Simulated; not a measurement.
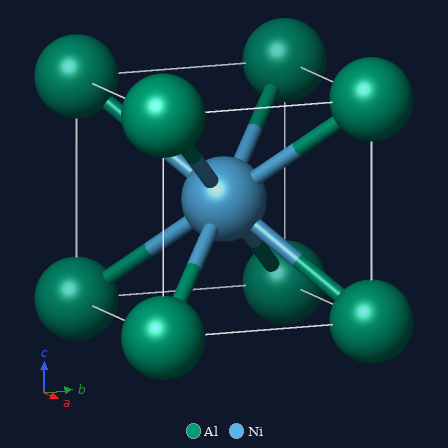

System: AlNi, space group P4/mmm (No. 123). The picture shows the cell.

The given structure:
```yaml
crystal:
  lattice:
    - [2.85993, 0.00000, 0.00000]
    - [0.00000, 2.85993, 0.00000]
    - [0.00000, 0.00000, 2.87002]
  atoms:
    - { symbol: Al, position: [0.00000, 0.00000, 0.00000] }
    - { symbol: Ni, position: [0.50000, 0.50000, 0.50000] }
```

Method: energy, stress and cell of a relaxed crystal along a series of strains, atoms and what the cell freedom names relaxed within the symmetry; stress is positive in compression; plane waves with PAW datasets, Γ-centred k mesh; energies extrapolated to zero smearing. Level: r2SCAN, no spin polarisation.

wave cutoff 500 eV; k mesh 18×18×18; occupations Gaussian; smearing width 0.1 eV; strain kind uniaxial along c; cell freedom lengths a and b free, angles held.

Describe the result: the energy change, stress zz, volume change and c/a against strain. The strain takes the values −3, −2, −1, 0, 1, 2, 3 %.

The energy change is 3.78 meV/atom at strain −3 % and 3.38 meV/atom at 3 %; the lowest computed point is at strain 0 % (0.00 meV/atom). The stress zz falls from 4.07 GPa at strain −3 % to −3.13 GPa at 3 %, and changes sign near 0 %. The volume change rises from −0.70 % at strain −3 % to 0.64 % at 3 %. The c/a rises from 0.9621 at strain −3 % to 1.0457 at 3 %. The solid is metallic at every point.

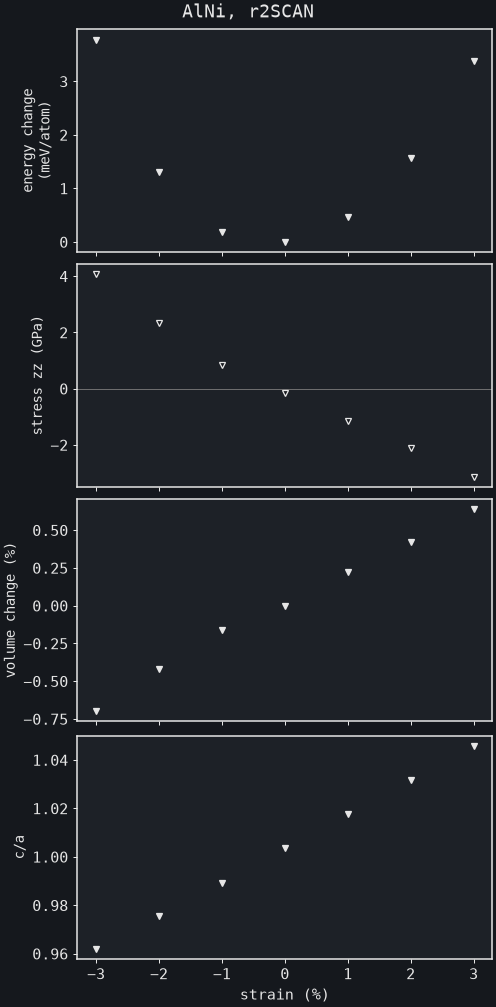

Caveats: given cell holds a small stress on this mesh; no spin polarisation, a magnetic state may lie lower.

Wall time of the runs with 2 atoms in the input: r2SCAN single point, 14 s on one thread of Intel Xeon 6975P-C (Granite Rapids); r2SCAN cell relaxation (6 runs), 3.5 to 5.2 min each on one thread of Intel Xeon at 2.5 GHz (Skylake/Cascade Lake). Launch command: `dft run input.yaml --threads 1 --pin off --max-ram 2560MiB --backend cpu --events-out ev --progress --plain --runs-dir out`. The times give a sense of scale, and aren't a controlled comparison. The hosts were shared, so the times are rough. The program was a development build.
